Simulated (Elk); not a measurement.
Read the following structure.

```
CELL_PARAMETERS angstrom
2.98648 0.00000 0.00000
-1.49324 2.58636 0.00000
0.00000 0.00000 4.55402
ATOMIC_POSITIONS crystal
Ti 0.00000 0.00000 0.00000
Au 0.33333 0.66667 0.50000
```

Before looking at a picture, describe the arrangement of atoms.

Answer. The solid is TiAu. Symmetry: P-6m2 (No. 187), primitive hexagonal lattice. Atoms per cell: 2 (1 Ti, 1 Au). Ti is linked to six Ti and six Au in an anticuboctahedral arrangement (2.99 Å to Ti, 2.86 Å to Au). The neighbours of Au are six Ti and six Au in an anticuboctahedral arrangement (2.86 Å to Ti, 2.99 Å to Au). The bonds build a three-dimensional framework.

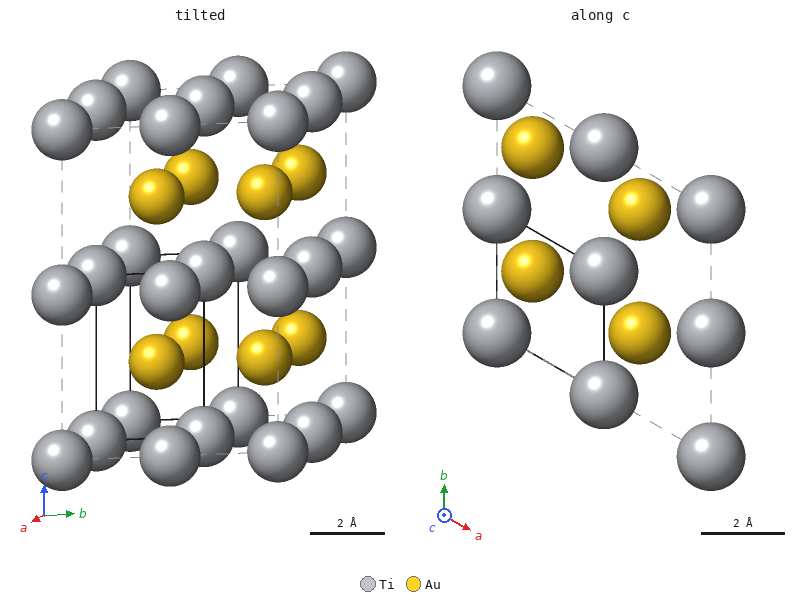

Spheres-only representation of a periodic structure, projected slightly off an axis and along the c axis. A 2×2×2 array of cells is drawn; the conventional unit cell has the solid edges. Colours: titanium light grey, gold yellow.

Its origin is a structure listed in the Materials Project. Earlier steps of the study may have refined or changed the cell and positions. It was the input of a calculation with Elk.

Run time: the Elk run behind this (2 atoms in its input) needed 50 min on one thread (processor not recorded).
